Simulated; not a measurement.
# Energy of PtS2 along a shift of atoms along one path

System: PtS2 (slab, 6 atoms in the cell).
Method: DFT PBE+D3(BJ), scalar-relativistic, plane waves, PAW, no spin polarisation.

The 6 runs differ only in the geometry, by a shift of atoms along one path in a fixed cell. The shift s is measured from run 4: S4 moves along the Cartesian direction (0.00, 0.00, 1.00), and Pt5 and S6 with it in fixed proportion. The structure derives from an entry of the Crystallography Open Database.

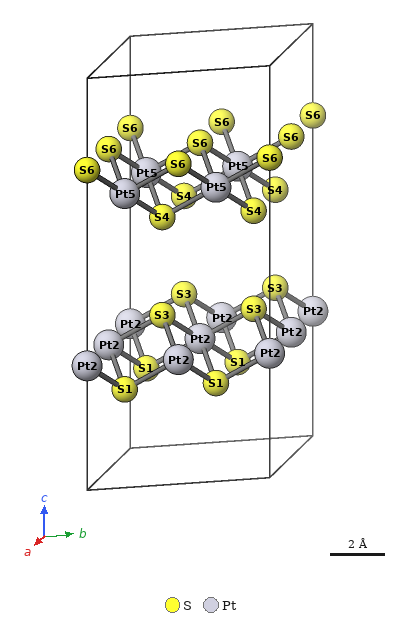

Figure 1. The structure of run 4 (ball-and-stick view of the 2 × 2 repeat of the cell, with the vacuum cut short, seen slightly off an axis; atoms are numbered from 1 in the order of the input).

## Input of run 4
```yaml
crystal:
  lattice:
    - [3.5414386157, 0.0, 0.0]
    - [-1.7707193078, 3.0669758072, 0.0]
    - [0.0, 0.0, 22.467157544]
  atoms:
    - { symbol: S, position: [0.6666666667, 0.3333333333, 0.2002923597] }
    - { symbol: Pt, position: [0.0, 0.0, 0.2555636767] }
    - { symbol: S, position: [0.3333333333, 0.6666666667, 0.3108349936] }
    - { symbol: S, position: [0.3333333333, 0.6666666667, 0.4773001992] }
    - { symbol: Pt, position: [-0.3333333333, 0.3333333333, 0.5325715162] }
    - { symbol: S, position: [0.0, 1.0, 0.5878428332] }
basis:
  ecutwfc: 420
kpoints:
  mp_grid: { grid: [9, 9, 1] }
hamiltonian:
  xc: pbe
  dispersion: d3bj
scf:
  occupations: { method: gaussian, width: 0.05 }
output:
  forces: true
  eigenvalues: true
efield:
  axis: 3
  dipole_correction: true
  ramp_width: 0.04
```

Command:
```bash
dft run input.yaml --threads 1 --pin off --max-ram 3072MiB --backend cpu --events-out ev --progress --plain --runs-dir out
```

Run 5 differs from it as follows:
```diff
-    - { symbol: S, position: [0.3333333333, 0.6666666667, 0.4773001992] }
-    - { symbol: Pt, position: [-0.3333333333, 0.3333333333, 0.5325715162] }
-    - { symbol: S, position: [0.0, 1.0, 0.5878428332] }
+    - { symbol: S, position: [0.3333333333, 0.6666666667, 0.4951039645] }
+    - { symbol: Pt, position: [-0.3333333333, 0.3333333333, 0.5503752815] }
+    - { symbol: S, position: [0.0, 1.0, 0.6056465985] }
```

## Results, with one run withheld

| run | shift s of S4 (Å) | free energy per atom, from the lowest run given (meV) | gap on the mesh (eV) | force along the path (eV/Å) |
| --- | --- | --- | --- | --- |
| 1 | −0.8000 | 19.66 | 0.80 | 0.568 |
| 2 | −0.5300 | 3.71 | 1.13 | 0.185 |
| 3 | −0.2800 | 0.00 | 1.35 | 0.015 |
| 4 | 0.0000 | 1.42 | 1.51 | −0.062 |
| 5 | 0.4000 | ? | ? | ? |
| 6 | 1.0000 | 14.19 | 1.76 | −0.064 |

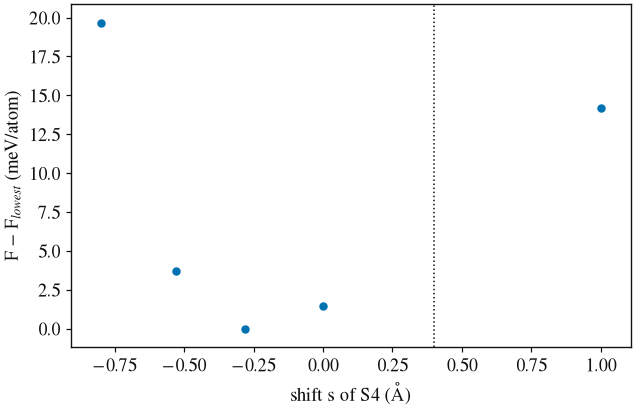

Figure 2. Free energy per atom of the runs given; the dotted line marks run 5.

What should run 5 give?

A cubic polynomial in the coordinate, fitted to the 5 runs given, misses them by at most 0.52 meV per atom. With x = s + 0.1220, it reads F = −0.032105 + 9.5797 x + 36.385 x² − 29.974 x³ (meV per atom). At run 5 it gives 10.62 meV per atom, and the run itself gives 6.63. The slope of the fit gives a force −dF/ds of −0.138 eV/Å along the path (summed over the atoms that move), and the printed forces give −0.084 eV/Å. The fit has its minimum at s = −0.2372 Å. So low a polynomial doesn't follow these energies more closely. The gap on the mesh goes, without turning, from 0.80 eV in run 1 to 1.76 eV in run 6; run 5 has 1.66 eV. These are gaps of this functional on this mesh, which can miss the band edges; they aren't the measured gap.

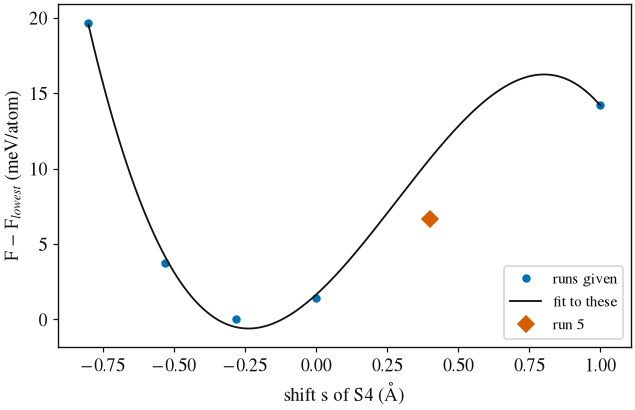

Figure 3. The fit and the withheld run.

## Output, shortened to warnings, some set-up lines, iterations and results (run 5)
```
Basis set: ecut = 420 eV, 4713 PW (Γ), exchange–correlation on 48×48×320 points (8 copies of the dense FFT grid, shifted against one another)
Symmetry: 6 space group operations
k-points: 12 of 81 (time reversal used)
Initial density: superposition of atomic densities (neutral atoms: chi_scale 0, normalization atom), corrected by the library's trained network
[...]
SCF iter   1: F=—  HF=-28658.290243 eV  |F-HF|=—  |Δ(HF+E_count)|=         —  Δρ=1.77e-3  dr2=1.30e-2  ethr=1.77e-3  p=-0.000 e·Å  D=-3.11e-7 V/Å  ΔV_dip=0.00 eV  …
SCF iter   2: F=—  HF=-28658.291644 eV  |F-HF|=—  |Δ(HF+E_count)|=   1.40e-3  Δρ=1.09e-3  dr2=5.34e-3  ethr=2.17e-5  p=-0.000 e·Å  D=-1.88e-5 V/Å  ΔV_dip=0.00 eV  …
SCF iter   3: F=—  HF=-28658.291701 eV  |F-HF|=—  |Δ(HF+E_count)|=   5.65e-5  Δρ=6.08e-4  dr2=2.12e-3  ethr=8.90e-6  p=-0.000 e·Å  D=-5.48e-5 V/Å  ΔV_dip=0.00 eV  …
SCF iter   4: F=—  HF=-28658.291767 eV  |F-HF|=—  |Δ(HF+E_count)|=   6.63e-5  Δρ=1.45e-4  dr2=7.45e-5  ethr=3.53e-6  p=-0.000 e·Å  D=-2.85e-6 V/Å  ΔV_dip=0.00 eV  …
SCF iter   5: F=—  HF=-28658.291856 eV  |F-HF|=—  |Δ(HF+E_count)|=   8.95e-5  Δρ=7.23e-5  dr2=2.10e-5  ethr=1.24e-7  p=-0.000 e·Å  D=-8.14e-6 V/Å  ΔV_dip=0.00 eV  …
SCF iter   6: F=—  HF=-28658.291857 eV  |F-HF|=—  |Δ(HF+E_count)|=   1.40e-7  Δρ=2.83e-5  dr2=5.33e-6  ethr=3.49e-8  p=-0.000 e·Å  D=-1.71e-6 V/Å  ΔV_dip=0.00 eV  …
SCF iter   7: F=—  HF=-28658.291856 eV  |F-HF|=—  |Δ(HF+E_count)|=   8.28e-7  Δρ=1.04e-5  dr2=4.11e-7  ethr=8.89e-9  p=-0.000 e·Å  D=-1.12e-5 V/Å  ΔV_dip=0.00 eV  …
SCF iter   8: F=—  HF=-28658.291856 eV  |F-HF|=—  |Δ(HF+E_count)|=   1.66e-7  Δρ=4.95e-6  dr2=2.84e-7  ethr=1.67e-10  p=0.000 e·Å  D=2.39e-5 V/Å  ΔV_dip=-0.00 eV  …
SCF iter   9: F=-28658.291856 eV  HF=-28658.291856 eV  |F-HF|=7.83e-9  |Δ(HF+E_count)|=   2.90e-8  Δρ=1.92e-6  dr2=1.63e-8  ethr=1.67e-10  p=-0.000 e·Å  D=-5.96e-6 V/Å  …
SCF 1 converged in 9 iterations: F = -28658.291856 eV  dr2 = 1.63e-8
SCF converged after 9 iterations
Free energy (F): -28658.291856 eV
Harris-Foulkes:  -28658.291856 eV  (|F-HF|=7.83e-9)
Internal energy: -28658.291856 eV  (E = F + TS)
E sigma→0 (E₀):  -28658.291856 eV
Fermi energy:    1.956013 eV
Dipole field:    D = 0.000073 V/Å  (p = 0.000098 e·Å, saw-weighted, corrected)
Work function:   Φ+ = 5.4386 eV   Φ− = 5.4402 eV
Levels:          The Fermi level and band energies are counted from a zero that moves with the ramp; work functions are not
--- Per-component energies (eV) ---
  E_band       = -1171.657364
  E_kinetic    = 1699.304726
  E_local      = -33151.736915  (includes V_loc(G=0)·N_el)
  E_nonlocal   = 510.238571
  E_hartree    = 15660.105135
  E_xc         = -911.255385
  E_vxc        = -954.412999  (∫ρ·V_xc dr)
  E_paw        = -21307.701090  (= ΣΔE_a)
  E_vpaw       = -595.257277  (= ΣTr[D̂ρ^β])
  E_aug_tail   = 0.000385  (compensation charges beyond the density's cutoff)
  E_efield     = 0.000000  (sawtooth field / dipole correction)
  E_vefield    = 0.000000  (∫n·V_field dr)
  E_ewald      = 8844.551520
  E_disp       = -1.798803  (pairwise vdW)
  E_smearing   = -0.000000  (= −TS)
  E_closure    = -0.000000  (closes the sum)
  Σ components = -28658.291856   (vs F -28658.291856, Δ=0.00e0)
--- Forces (eV/Å), atoms counted from 1 ---
  atom   1  S      0.00000000    -0.00000000     0.00457365
  atom   2  Pt     0.00000000     0.00000000     0.03263046
  atom   3  S      0.00000000     0.00000000     0.04683804
  atom   4  S     -0.00000000    -0.00000000    -0.04685055
  atom   5  Pt    -0.00000000    -0.00000000    -0.03258071
  atom   6  S     -0.00000000     0.00000000    -0.00458837
  max |Σ_I F_I| component: 2.25e-5 eV/Å
```

Notes: Spin–orbit coupling is left out, which matters for Pt.

Run times: 6 timed runs behind this (PBE+D3(BJ) single point; inputs of 6 atoms) needed 8.9 to 10 s of wall time each (median 9.5 s), on one thread of Intel Xeon Platinum 8259CL (Skylake/Cascade Lake). The hosts were shared, so the times are rough. The program was a development build.
